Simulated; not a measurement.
System: Sr₂HN, space group R-3m (No. 166).

Input file:
```
crystal:
  lattice:
    - [1.9028355207, 1.0986026001, 6.3113332282]
    - [-1.9028355207, 1.0986026001, 6.3113332282]
    - [0.0, -2.1972052002, 6.3113332282]
  atoms:
    - { symbol: Sr, position: [0.7615190005, 0.7615190005, 0.7615190005] }
    - { symbol: Sr, position: [0.2384809995, 0.2384809995, 0.2384809995] }
    - { symbol: H, position: [0.0, 0.0, 0.0] }
    - { symbol: "N", position: [0.5, 0.5, 0.5] }
kpoints:
  mp_grid: { grid: [6, 6, 6] }
hamiltonian:
  xc: pbe
scf:
  occupations: { method: fixed }
dielectric: {}
```

Command:
```bash
dft run input.yaml --threads 2 --pin off --max-ram 2211MiB --backend cpu --events-out ev --progress --plain --runs-dir out
```

Method: Born effective charges by linear response at the zone centre, in units of the proton charge, Cartesian axes of the given cell; DFT, PBE, plane waves, PAW. Level: PBE, no spin polarisation.

periodic directions 3; potentials PAW; wave cutoff 420 eV; k mesh 6×6×6.

What does the calculation give for the mean Born effective charge of each atom? The cases: Sr 1; Sr 2; H; N.

The largest in size is that of N, −3.16 e, and the charges add up to 0.00 e. N is the most anisotropic: its diagonal components run from −3.58 to −2.32 e. The Born charge xx, in e, is 2.373 for Sr 1, 2.373 for Sr 2, −1.162 for H and −3.583 for N. The Born charge zz, in e, is 1.862 for Sr 1, 1.862 for Sr 2, −1.403 for H and −2.321 for N.

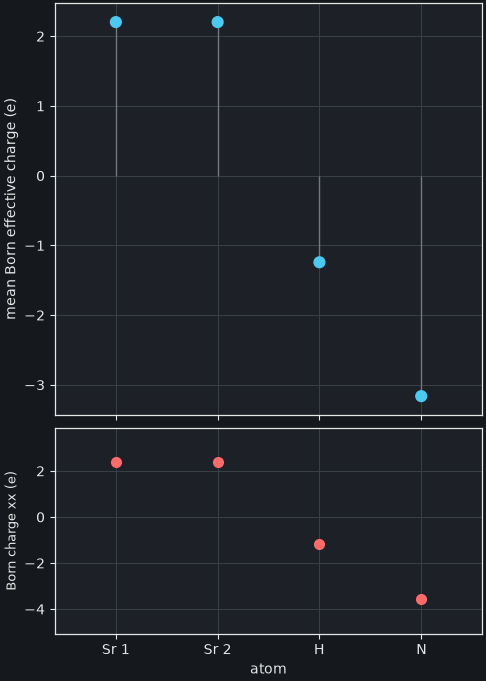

Run time: the run behind this (4 atoms in its input) took 44 s of wall time on 2 threads of Arm Neoverse V1, with a peak memory of 0.7 GiB. The host was shared, and the program was a development build.
